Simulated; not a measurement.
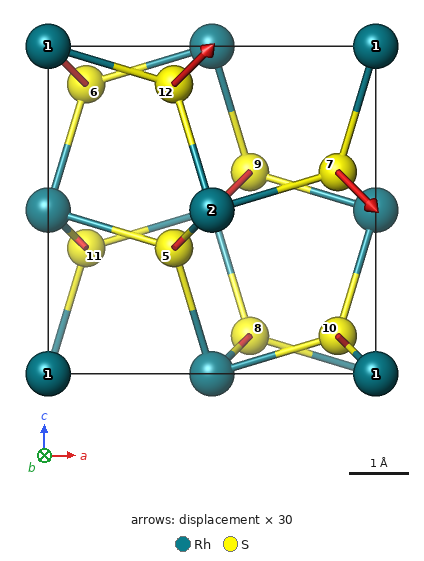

A relaxation of solid RhS$_{2}$ (built on the database_205 type) (coarse preliminary run). The starting structure is drawn; red arrows show the displacements (the part carried along by the change of the cell is left out), 30 times their true length.

The picture is a ball-and-stick view of the cell of the calculation, seen along the b axis.

Case: structure reported for this formula (Pa-3, No. 205).

These are results of an electronic-structure code, DFT PBE, scalar-relativistic, plane waves, PAW, not measurements. (plane-wave cutoff 420 eV; k-point mesh 4 × 4 × 4; occupations gaussian; smearing width 0.1 eV; no spin polarisation; cell and atoms relaxed; force threshold 0.04 eV/Å; at most 70 steps)

### Atoms of which element are displaced furthest, and by how much?

Sulfur: up to 0.040 Å, against 0.000 Å for rhodium.

### What happened in the run?

The largest moves relative to the cell, 0.040 Å, are those of S atoms. Rh stays in place. The drawn cell changes as follows: a = b = c 5.570 → 5.750 Å (+3.2 %); the volume changes by +10.0 %. Among the contacts that change: Rh–S 2.326 → 2.410 Å, S–S 2.238 → 2.230 Å. The space group stays Pa-3 (No. 205). Over 3 accepted moves (4 points after the start) the energy falls by 0.814 eV per cell of the calculation. Largest force component: 0.044 eV/Å at the start, 0.024 eV/Å at the end. Pressure: 16.01 GPa at the start and 0.03 GPa at the end. At 1 point the geometry stayed and the basis and grid were re-selected for the new cell (energy shift of 5.6 meV per cell of the calculation at most each time).

The PBE cell relaxation behind this (12 atoms in its input) took 43 s of wall time on one thread of Arm Neoverse V2, with a peak memory of 0.46 GiB. Launch command: `dft run input.yaml --threads 1 --pin off --max-ram 2560MiB --backend cpu --events-out ev --progress --plain --runs-dir out`. The host was shared, so the time is rough. The program was a development build.
